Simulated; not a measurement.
Hf3N2: several calculations on one system

Part 1: Relaxation

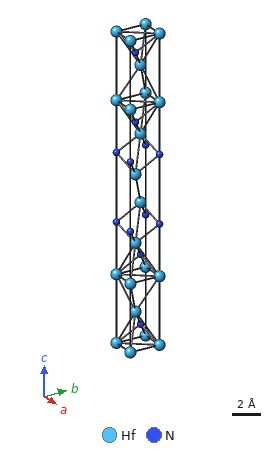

A crystal of Hf$_{3}$N$_{2}$ (set up in R-3m), before the relaxation. Style: ball-and-stick. Shown: the conventional cell (3 times the calculation's cell), slightly off an axis. Lengths and directions refer to the drawn axes.

The calculation used DFT PBEsol, scalar-relativistic, plane waves, PAW.

Input file:
```yaml
crystal:
  lattice:
    - [1.5994260774, 0.9234290764, 7.7548432223]
    - [-1.5994260774, 0.9234290764, 7.7548432223]
    - [0.0, -1.8468581527, 7.7548432223]
  atoms:
    - { symbol: Hf, position: [0.77941866, 0.77941866, 0.77941866] }
    - { symbol: Hf, position: [0.22058134, 0.22058134, 0.22058134] }
    - { symbol: Hf, position: [0.0, 0.0, 0.0] }
    - { symbol: "N", position: [0.61191553, 0.61191553, 0.61191553] }
    - { symbol: "N", position: [0.38808447, 0.38808447, 0.38808447] }
basis:
  ecutwfc: 420
kpoints:
  mp_grid: { grid: [12, 12, 12] }
hamiltonian:
  xc: pbesol
scf:
  occupations: { method: gaussian, width: 0.1 }
output:
  forces: true
  stress: true
  eigenvalues: true
  write_density: true
  write_potential: true
  elf: true
  volumetric_format: npy
relax:
  adjacent_minimum: "off"
  f_tol: 0.005
  max_steps: 80
  cell: { stress_tol: 0.05 }
```

Launched with:
```bash
dft run input.yaml --threads 1 --pin off --max-ram 2560MiB --backend cpu --events-out ev --progress --plain --runs-dir out
```

Predict the outcome.

Answer. The energy falls by 2.3 meV per atom in 4 accepted moves (6 points after the start). Largest force component: 0.23 eV/Å at the start, 0.00055 eV/Å at the end. Pressure: −2.17 GPa at the start and −0.02 GPa at the end. The line search rejected the trial step at point 1 of the run, counted from 0. The SCF was repeated once at an unchanged geometry on a basis and grid sized afresh for the cell, which shifted the energy by 0.3 meV per atom at most. The largest moves relative to the cell, 0.018 Å, are those of N4 and N5. N4 goes along −c. By element the largest moves are N 0.018 Å, Hf 0.010 Å. The volume changes by −0.9 %, with a = b 3.199 → 3.193 Å (−0.2 %), c 23.265 → 23.125 Å (−0.6 %). Among the contacts that change: Hf1–N5 2.287 → 2.263 Å, Hf1–Hf3 3.208 → 3.185 Å, Hf1–Hf1 3.199 → 3.193 Å. The space group stays R-3m (No. 166).

Part 2: Relaxation

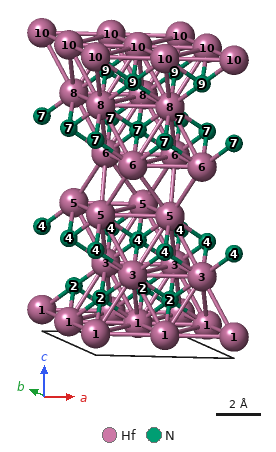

Starting structure of a slab of composition Hf$_{3}$N$_{2}$ (cut from the R-3m phase). Style: ball-and-stick. Shown: the 2 × 2 repeat of the cell, outlined in the plane, without the vacuum, slightly off an axis.

Case: (0 0 1) slab, atoms relaxed. The slab is the (0 0 1) face of Hf3N2.

All numbers below come from DFT PBEsol, scalar-relativistic, plane waves, PAW.

The input:
```yaml
crystal:
  lattice:
    - [3.1933492915, 0.0, 0.0]
    - [-1.5966746458, 2.7655216096, 0.0]
    - [0.0, 0.0, 27.9023577057]
  atoms:
    - { symbol: Hf, position: [0.0, 0.0, 0.2687944897] }
    - { symbol: "N", position: [0.3333333333, 0.6666666667, 0.3158455487] }
    - { symbol: Hf, position: [0.6666666667, 0.3333333333, 0.3618720928] }
    - { symbol: "N", position: [0.0, 0.0, 0.407898637] }
    - { symbol: Hf, position: [0.3333333333, 0.6666666667, 0.454949696] }
    - { symbol: Hf, position: [0.6666666667, 0.3333333333, 0.545050304] }
    - { symbol: "N", position: [0.0, 0.0, 0.592101363] }
    - { symbol: Hf, position: [0.3333333333, 0.6666666667, 0.6381279072] }
    - { symbol: "N", position: [0.6666666667, 0.3333333333, 0.6841544513] }
    - { symbol: Hf, position: [0.0, 0.0, 0.7312055103] }
basis:
  ecutwfc: 420
kpoints:
  mp_grid: { grid: [12, 12, 1] }
hamiltonian:
  xc: pbesol
scf:
  occupations: { method: gaussian, width: 0.1 }
output:
  forces: true
  eigenvalues: true
relax:
  adjacent_minimum: "off"
  f_tol: 0.02
  max_steps: 60
efield:
  axis: 3
  dipole_correction: true
  ramp_width: 0.04
```

Launched with:
```bash
dft run input.yaml --threads 1 --pin off --max-ram 2560MiB --backend cpu --events-out ev --progress --plain --runs-dir out
```

### Predict the outcome.

After 2 accepted moves (3 points after the start) the energy has fallen by 29.5 meV per cell of the calculation. Largest force component: 0.55 eV/Å at the start, 0.0093 eV/Å at the end. The line search rejected the trial step at point 1 of the run, counted from 0. The largest moves relative to the layer's centre, 0.029 Å, are those of Hf1 and Hf10. Hf10 goes along the normal (−c). Largest moves by element: Hf 0.029 Å, N 0.006 Å. The cell stays as it was. Near-neighbour distances that change, for instance: Hf1–Hf3 3.185 → 3.144 Å, Hf3–Hf5 3.185 → 3.215 Å, Hf5–Hf6 3.118 → 3.093 Å, Hf1–N2 2.263 → 2.246 Å. The run took 2.2 min on 1 thread of Intel(R) Xeon(R) 6975P-C (Granite Rapids), with other jobs on the host, peak memory 0.73 GiB.

Step by step:

```
step  E − E(0), meV/atom  largest force component, eV/Å      note
   0                0.00                         0.5480          
   1               12.75                         1.5007  rejected
   2               -2.90                         0.0466          
   3               -2.95                         0.0093
```

Part 3: A change

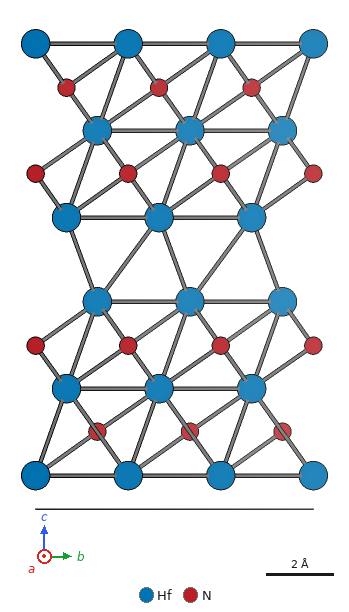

This is a (0 0 1) slab of Hf3N2 as cut from the relaxed bulk. The picture is a ball-and-stick view of the 2 × 3 repeat of the cell, outlined in the plane, without the vacuum, seen along the a axis.

Theory: DFT PBEsol, scalar-relativistic, plane waves, PAW. Settings: plane-wave cutoff 420 eV; occupations gaussian; smearing width 0.1 eV; no spin polarisation. The k-mesh is chosen for each cell (12×12×5, 12×12×1).

Change: The atoms of the slab are relaxed at the bulk's in-plane cell.

Input

The input is the one shown above.

Question: What is the effect?

Answer: The surface energy (mean of the two faces) falls from 2.57 to 2.55 J/m². The top spacing, between the Hf and N planes, goes from 1.31 to 1.28 Å (−2.3 %), the bottom one (Hf to N) from 1.31 to 1.28 Å (−2.3 %). The work function of the top face goes from 4.59 to 4.61 eV. The lattice vectors keep their values. The largest moves relative to the layer's centre, 0.029 Å, are those of Hf1 and Hf10. Hf10 goes along the normal (−c). By element the largest moves are Hf 0.029 Å, N 0.006 Å. Near-neighbour distances before and after: Hf–Hf 3.190 → 3.144 to 3.215 Å, Hf–Hf 3.118 → 3.093 Å, Hf–N 2.263 → 2.246 to 2.276 Å, Hf–N 2.247 → 2.235 to 2.256 Å.
